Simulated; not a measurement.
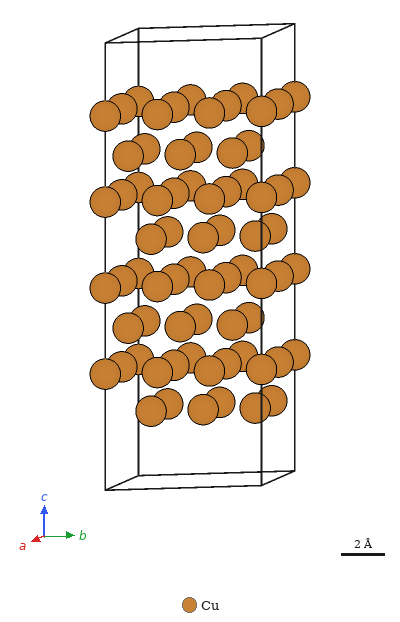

Fig. 1: The structure as given in the input (spheres-only view of the 2 × 3 repeat of the cell, with the vacuum cut short, seen slightly off an axis). An atom can appear more than once, as a periodic image.

Geometry relaxation of Cu

System: Cu (slab, 8 atoms in the cell).
Method: DFT, PBEsol, plane waves, PAW.

The structure derives from a Materials Project entry. The input holds or restrains some coordinates.

**Input**
```yaml
crystal:
  lattice:
    - [2.5197984277, 0.0, 0.0]
    - [-1.2598992139, 2.1822094508, 0.0]
    - [0.0, 0.0, 31.4116958754]
  atoms:
    - { symbol: Cu, position: [0.3333333333, 0.6666666667, 0.2705998439] }
    - { symbol: Cu, position: [0.0, 0.0, 0.3361427456] }
    - { symbol: Cu, position: [0.6666666667, 0.3333333333, 0.4016856474] }
    - { symbol: Cu, position: [0.0, 0.0, 0.4672285491] }
    - { symbol: Cu, position: [0.3333333333, 0.6666666667, 0.5327714509] }
    - { symbol: Cu, position: [0.0, 0.0, 0.5983143526] }
    - { symbol: Cu, position: [0.6666666667, 0.3333333333, 0.6638572544] }
    - { symbol: Cu, position: [0.0, 0.0, 0.7294001561] }
basis:
  ecutwfc: 420
kpoints:
  mp_grid: { grid: [12, 12, 1] }
hamiltonian:
  xc: pbesol
scf:
  occupations: { method: gaussian, width: 0.1 }
  max_iter: 50
output:
  forces: true
  eigenvalue: true
relax:
  adjacent_minimum: "off"
  f_tol: 0.03
  max_steps: 70
  constraints: [{ sites: [0, 1, 2, 3] }]
efield:
  axis: 3
  dipole_correction: true
  ramp_width: 0.04
```

Hardware: 2 threads of Intel Xeon @ 2.50GHz (Skylake/Cascade Lake), 32 GiB of memory available, shared host.

Command:
```bash
dft run input.yaml --threads 2 --pin off --max-ram 5120MiB --backend cpu --events-out ev --progress --plain --runs-dir out
```

**What the program printed**
```
Error: YAML parse error: error: line 26 column 3: unknown field `eigenvalue`, expected one of write_density, write_potential, write_potential_components, volumetric_format, write_bands, fatbands, populations, hubbard, elf, band_densities, bader, dos, optics, efg, charged_corrections, wannier, polarization, topological_invariants, transmission, current_voltage, crpa, pair_interaction, rpa_energy, embedding, core_levels, xc_energy_on_converged_density, boltztrap, local_orbitals, orbitals, eigenstates, states_by_energy, atomic_orbital_hamiltonian, active_space, given_orbital_levels, support_matrices, forces, stress, cutoff_correction, eigenvalues, band_residual_tolerance, publish_guard_bands
  --> <input>:26:3
   |
24 | output:
25 |   forces: true
26 |   eigenvalue: true
   |   ^ unknown field `eigenvalue`, expected one of write_density, write_potential, write_potential_components, volumetric_format, write_bands, fatbands, populations, hubbard, elf, band_densities, bader, dos, optics, efg, charged_corrections, wannier, polarization, topological_invariants, transmission, current_voltage, crpa, pair_interaction, rpa_energy, embedding, core_levels, xc_energy_on_converged_density, boltztrap, local_orbitals, orbitals, eigenstates, states_by_energy, atomic_orbital_hamiltonian, active_space, given_orbital_levels, support_matrices, forces, stress, cutoff_correction, eigenvalues, band_residual_tolerance, publish_guard_bands
27 | relax:
28 |   adjacent_minimum: "off"
   |
```

**Outcome**

| quantity | value |
| --- | --- |
| outcome | refused by the program |

A setting was made wrong on purpose: a misspelt key (`output.eigenvalues`). The program refused the input: “YAML parse error: error: line 26 column 3: unknown field `eigenvalue`, expected one of write_density, write_potential, write_potential_components, volumetric_format, write_bands, fatbands, populations, hubbard, elf, band_densities, bader, dos, optics, efg, charged_corrections, wannier, polarization, …”
